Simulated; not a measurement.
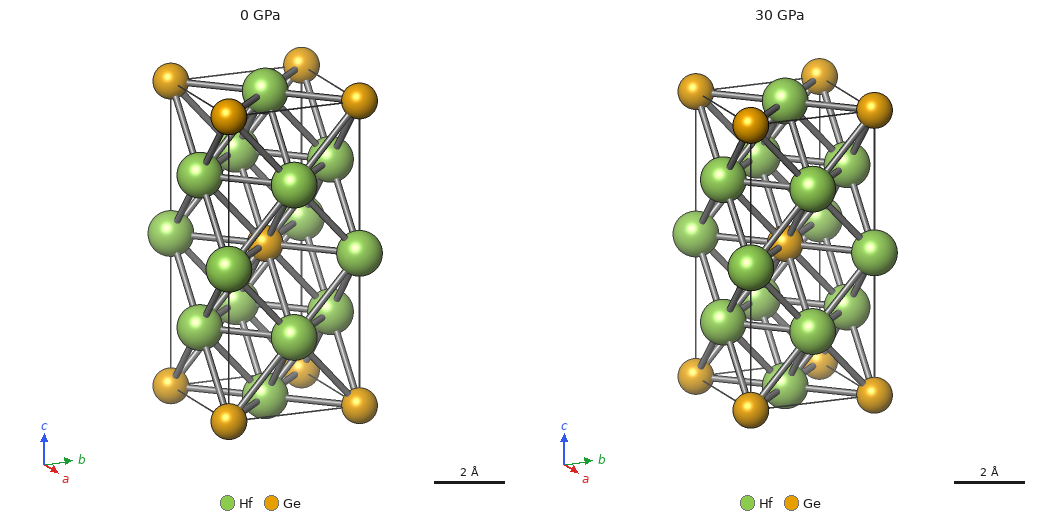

Hf3Ge, space group I4/mmm (No. 139), relaxed (cell and atoms) under a series of hydrostatic pressures; the conventional cell is drawn at the lowest and the highest, to one scale (sticks follow a distance rule). The start was a structure listed in the Materials Project. It needn't be the stable form of this composition.

Alike in all runs: unnamed code; functional PBEsol; potentials built-in PAW; cutoff 420 eV; k mesh 9 × 9 × 9 on the run's cell of 4 atoms; occupations fermi-dirac, width 0.05 eV; no spin polarisation; no spin-orbit coupling.

| pressure (GPa) | volume (Å³/atom) | a (Å) | c (Å) |
| --- | --- | --- | --- |
| 0.0 | 19.516 | 4.129 | 9.155 |
| 2.0 | 19.207 | 4.108 | 9.103 |
| 5.0 | 18.785 | 4.079 | 9.032 |
| 10.0 | 18.167 | 4.036 | 8.922 |
| 20.0 | ? | ? | ? |
| 30.0 | 16.342 | 3.909 | 8.557 |

> Fit a third-order Birch-Murnaghan equation to the rows given and use it to fill in the volume that is left out.

The fit gives V0 = 19.52 Å³/atom, B0 = 122 GPa and B0′ = 3.7, which puts the volume at 20.0 GPa at 17.15 Å³/atom. The run gave volume 17.151 Å³/atom; a 3.965 Å; c 8.728 Å.

> Which axis yields most up to 30 GPa?

The c axis: a −5.3 %, c −6.5 %, against −16.3 % in volume.

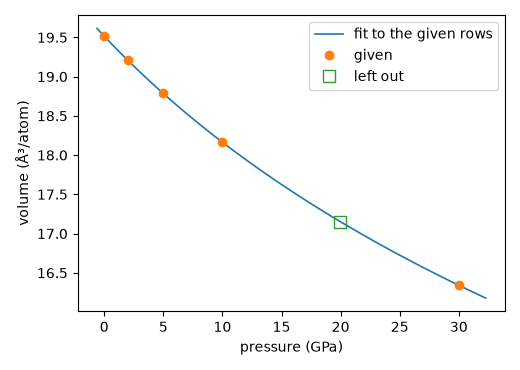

Volume against pressure, with the fit. The structure was kept in its own symmetry, so a change to another phase within this range wouldn't be seen.

Caveat: the plane-wave basis is chosen anew once the cell has moved, so the energies of steps on either side of that aren't comparable; spin-orbit coupling is left out, which matters for Hf, if less for volumes and forces than for levels.

Cost: 6 timed runs behind this (PBEsol cell relaxation; inputs of 4 atoms) took 65 to 72 s of wall time each (median 69 s), on 2 threads of Arm Neoverse V2. Launch command: `dft run input.yaml --threads 2 --pin off --max-ram 5632MiB --backend cpu --events-out ev --progress --plain --runs-dir out`. The hosts were shared with other jobs. The program was a development build.
